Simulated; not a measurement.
System: MnPt₃, space group Pm-3m (No. 221).

Starting cell:
```
Mn Pt
1.0
     3.90000    0.00000    0.00000
     0.00000    3.90000    0.00000
     0.00000    0.00000    3.90000
Mn Pt
1 3
Direct
  0.00000 0.00000 0.00000
  0.00000 0.50000 0.50000
  0.50000 0.00000 0.50000
  0.50000 0.50000 0.00000
```

How it was computed, with an electronic-structure code: volume and cell lengths of one structure relaxed by several density functionals; plane waves with PAW datasets, Γ-centred k mesh. All runs: collinear spin. The state reached is ferromagnetic.

- occupations: Gaussian
- smearing width: 0.1 eV

The space group named is that of the starting cell.

Describe the result: the volume by functional. The cases: PBE+D3(BJ); PBE; PBEsol.

PBEsol gives 14.525 Å³/atom, PBE+D3(BJ) 14.674 Å³/atom and PBE 15.136 Å³/atom.

```json
{"functional": "PBE+D3(BJ)", "volume (Å³/atom)": "14.674"}
{"functional": "PBE", "volume (Å³/atom)": "15.136"}
{"functional": "PBEsol", "volume (Å³/atom)": "14.525"}
```

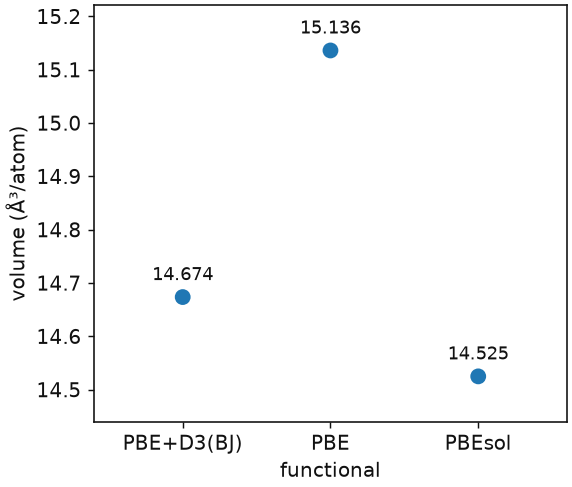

Run times: 3 of the runs behind this (inputs of 4 atoms) needed 2.5 to 3.6 min of wall time each, on one thread of Arm Neoverse V1 or Arm Neoverse V2. The hosts were shared, so the times are rough. The program was a development build.
